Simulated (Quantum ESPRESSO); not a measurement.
# A series of single points on InF₃

System: InF₃ (R-3c, 8 atoms in the cell).
Method: Kohn-Sham DFT of a periodic cell, PBEsol, GBRV 1.5 PBEsol, no spin polarisation (Quantum ESPRESSO 7.5).

The 7 runs differ only in the geometry, by an even scaling of the cell at fixed fractional positions. The structure derives from a Materials Project entry.

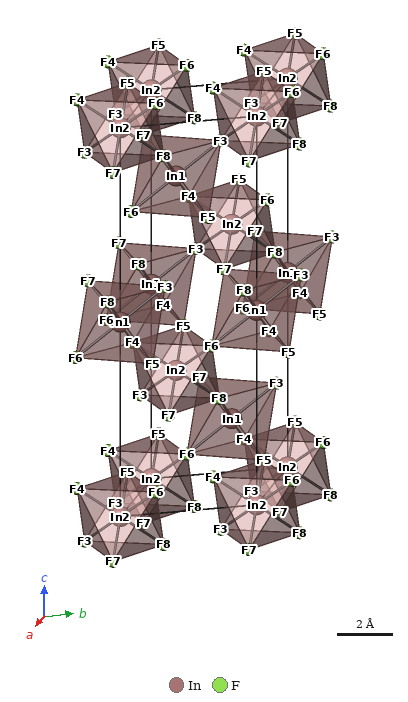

Figure 1. The structure of run 4 (polyhedral view of the cell 3 times as large as that of the calculation, set on its symmetry axes, seen slightly off an axis; polyhedra are completed across the faces of the cell; atoms are numbered from 1 in the order of the input). An atom can appear more than once, as a periodic image.

### Input of run 4
```
&CONTROL
  calculation = 'scf'
  prefix = 'pwscf'
  outdir = './tmp'
  pseudo_dir = './pseudo'
  tstress = .true.
  disk_io = 'nowf'
/
&SYSTEM
  ibrav = 0
  nat = 8
  ntyp = 2
  ecutwfc = 56
  ecutrho = 448
  nbnd = 45
  occupations = 'smearing'
  smearing = 'fd'
  degauss = 0.00367493
/
&ELECTRONS
  conv_thr = 1.6d-09
  electron_maxstep = 120
  mixing_beta = 0.5
/
ATOMIC_SPECIES
In   114.8180 in_pbesol_v1.4.uspp.F.UPF
F     18.9984 f_pbesol_v1.4.uspp.F.UPF
CELL_PARAMETERS angstrom
   2.6021411829    1.5023469124    4.9075061345
  -2.6021411829    1.5023469124    4.9075061345
   0.0000000000   -3.0046938248    4.9075061345
ATOMIC_POSITIONS crystal
In     0.5000000000    0.5000000000    0.5000000000
In     0.0000000000    0.0000000000    0.0000000000
F      0.6042907800    0.8957092200    0.2500000000
F      0.1042907800    0.7500000000    0.3957092200
F      0.7500000000    0.3957092200    0.1042907800
F      0.3957092200    0.1042907800    0.7500000000
F      0.2500000000    0.6042907800    0.8957092200
F      0.8957092200    0.2500000000    0.6042907800
K_POINTS automatic
6 6 6 0 0 0
```

Command:
```bash
OMP_NUM_THREADS=1 mpirun -n 2 pw.x -nk 2 -in pw.in > pw.out
```

Lattice vectors (Å) and fractional positions of run 4:
```
   2.602141    1.502347    4.907506
  -2.602141    1.502347    4.907506
   0.000000   -3.004694    4.907506
In  0.500000  0.500000  0.500000
In  0.000000  0.000000  0.000000
F   0.604291  0.895709  0.250000
F   0.104291  0.750000  0.395709
F   0.750000  0.395709  0.104291
F   0.395709  0.104291  0.750000
F   0.250000  0.604291  0.895709
F   0.895709  0.250000  0.604291
```

Run 6 differs from it as follows:
```diff
-   2.6021411829    1.5023469124    4.9075061345
-  -2.6021411829    1.5023469124    4.9075061345
-   0.0000000000   -3.0046938248    4.9075061345
+   2.6363838095    1.5221169021    4.9720859895
+  -2.6363838095    1.5221169021    4.9720859895
+   0.0000000000   -3.0442338042    4.9720859895
```

### Results, with one run withheld

```tsv
run	volume per atom (Å³)	free energy per atom, from the lowest run given (meV)	pressure (GPa)	gap on the mesh (eV)
1	13.525	16.06	6.91	4.53
2	13.813	6.03	4.05	4.41
3	14.101	0.85	1.51	4.27
4	14.389	0.00	−0.76	4.13
5	14.677	3.01	−2.79	3.99
6	14.964	?	?	?
7	15.252	18.95	−6.20	3.72
```

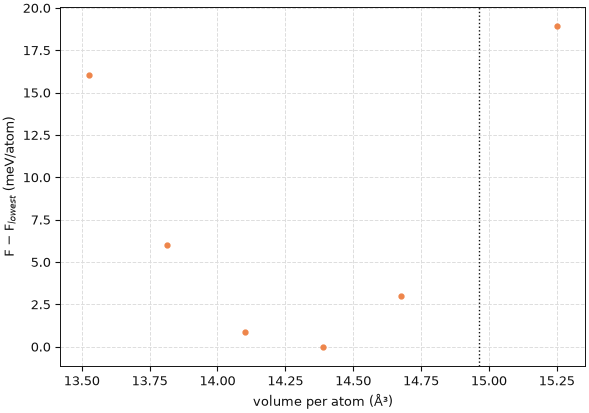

Figure 2. Free energy per atom of the runs given; the dotted line marks run 6.

Estimate the energy of run 6 from the others.

A cubic polynomial in V^(−2/3) (the Birch–Murnaghan form), fitted to the 6 runs given, misses them by under 0.01 meV per atom. With x = V^(−2/3) − 0.16994 Å⁻², it reads F = −0.14847 + 182.65 x + 3.8479e+05 x² + 7.6246e+05 x³ (meV per atom). At run 6 it gives 9.43 meV per atom, and the run itself gives 9.45. The slope of the fit gives a pressure −dF/dV of −4.47 GPa there, and the run prints −4.59 GPa. The two needn't agree exactly: the fit is approximate, and the printed stress carries an error of its own. The fit has its minimum at 14.304 Å³ per atom, where V d²F/dV² gives 110 GPa. Cell shape and fractional positions are held, so this is the stiffness under even scaling; the relaxed bulk modulus wasn't computed. The gap on the mesh goes, without turning, from 4.53 eV in run 1 to 3.72 eV in run 7; run 6 has 3.85 eV. These are gaps of this functional on this mesh, which can miss the band edges; they aren't the measured gap.

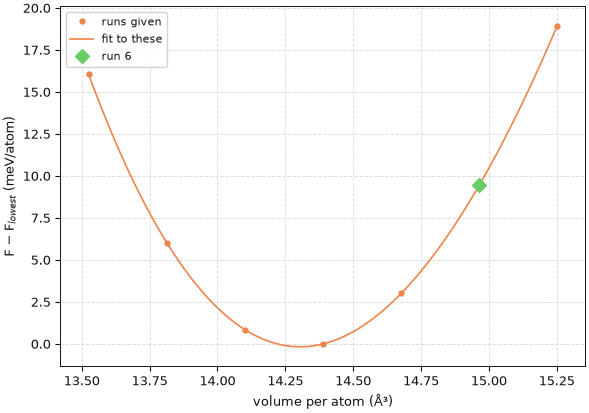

Figure 3. The fit and the withheld run.

### Some lines of the output (run 6)
```
[...]
     unit-cell volume          =     807.8731 (a.u.)^3
     number of k points=    32  Fermi-Dirac smearing, width (Ry)=  0.0037
     total energy              =    -557.73787206 Ry
     total energy              =    -557.97615633 Ry
     total energy              =    -557.97881785 Ry
     total energy              =    -557.97933357 Ry
     total energy              =    -557.97952623 Ry
     total energy              =    -557.97953322 Ry
     total energy              =    -557.97953370 Ry
     the Fermi energy is     3.8909 ev
!    total energy              =    -557.97953372 Ry
     The total energy is F=E-TS. E is the sum of the following terms:
     Computing stress (Cartesian axis) and pressure
          total   stress  (Ry/bohr**3)                   (kbar)     P=      -45.94
```

Cost: 7 timed runs behind this (PBEsol single point; inputs of 8 atoms) took 1.8 to 2 min of wall time each (median 2 min), on 2 MPI ranks of Intel Xeon Platinum 8375C (Ice Lake). The hosts were shared, so the times are rough.
